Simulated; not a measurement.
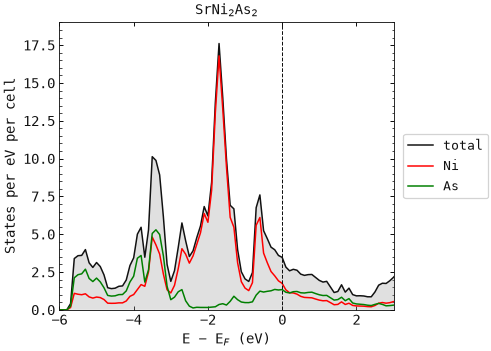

Density of states of SrNi₂As₂, space group I4/mmm (No. 139), 5 atoms in the cell. Level of theory: DFT PBE, scalar-relativistic, plane waves, PAW, no spin polarisation, 12×12×12 k mesh, Gaussian smearing of 0.1 eV. Energies are counted from the Fermi level. The partial curves are projected on Löwdin-orthogonalised atomic shells.

It is a metal. The density of states at the Fermi level is about 3.3 per eV and cell (mean within 0.25 eV), or 0.66 per atom. By projected weight, the states within 0.3 eV of the Fermi level are Ni (60 %) and As (40 %). The tallest peak in the window is at −1.7 eV; by projected weight it is Ni almost alone.

The run has no spin polarisation, so a magnetic state may lie lower.

Time and hardware: the PBE single point behind this (5 atoms in its input) needed 1.9 min of wall time on 2 threads of Arm Neoverse V1, with a peak memory of 1.4 GiB. The host was shared, so the time is rough. The program was a development build.
